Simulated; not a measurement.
```
Ta O
1.0
     3.81009    0.00000    0.00000
     0.00000   12.91973    0.00000
     0.00000    0.00000    3.83712
Ta O
4 10
Direct
  0.00000 0.14619 0.00194
  0.50000 0.35381 0.99806
  0.50000 0.64619 0.99806
  0.00000 0.85381 0.00194
  0.50000 0.18537 0.00018
  0.00000 0.31463 0.99982
  0.00000 0.68537 0.99982
  0.50000 0.81463 0.00018
  0.00000 0.84974 0.50074
  0.50000 0.65026 0.49926
  0.50000 0.34974 0.49926
  0.50000 0.50000 0.99957
  0.00000 0.00000 0.00043
  0.00000 0.15026 0.50074
```

Space group Pmmn; a cell that goes back to a database of computed crystals (as listed there, or changed since), not necessarily the ambient phase.

Theory: DFT LDA, scalar-relativistic, plane waves, PAW.

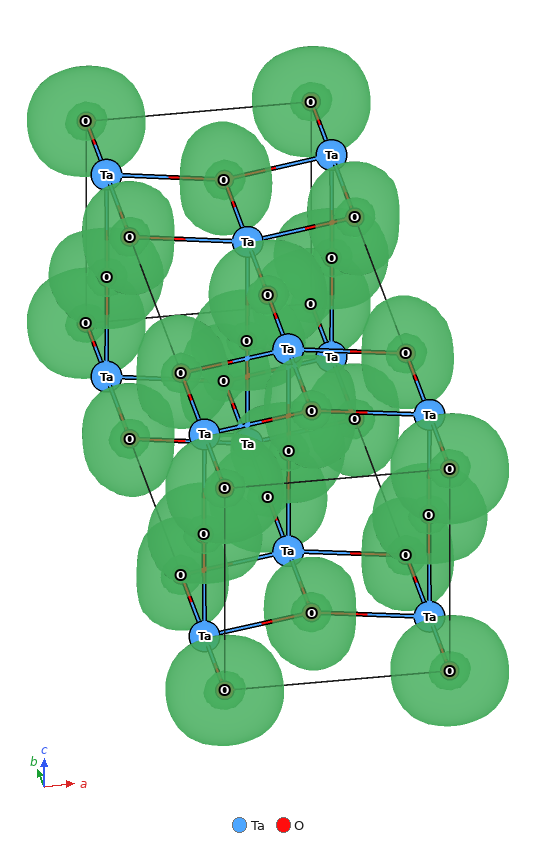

Ta2O5. Isosurface of the electron localisation function at 0.65 (green), seen at an oblique angle. Only the valence region is drawn (cores and ρ < 0.01 e/Å³ removed). Sticks mark near contacts.

What do the ELF domains correspond to?

Answer. The surface consists of ten regions wrapped around O (the valence shell of each), counted in one cell of 14 atoms. Any copies at cell faces, edges or corners count once.

Values along some short contacts:
Ta–O (1.89 Å): the ELF peaks at about 0.85 in the valence shell of O, 0.6 Å from its nucleus, and drops to about 0.25 between the two atoms: no localised pair shows between them. Ta–O (1.97 Å): the ELF peaks at about 0.85 in the valence shell of O, 0.6 Å from its nucleus, and drops to about 0.25 between the two atoms; no shared electron pair shows on this line.

The LDA cell relaxation behind this (14 atoms in its input) needed 51 s of wall time on 4 threads of virtual AMD Turin (Zen 5), with a peak memory of 0.94 GiB. Command: `dft run input.yaml --threads 4 --pin off --max-ram 12288MiB --backend cpu --events-out ev --progress --plain --runs-dir out`. The host was shared with other jobs. The program was a development build.
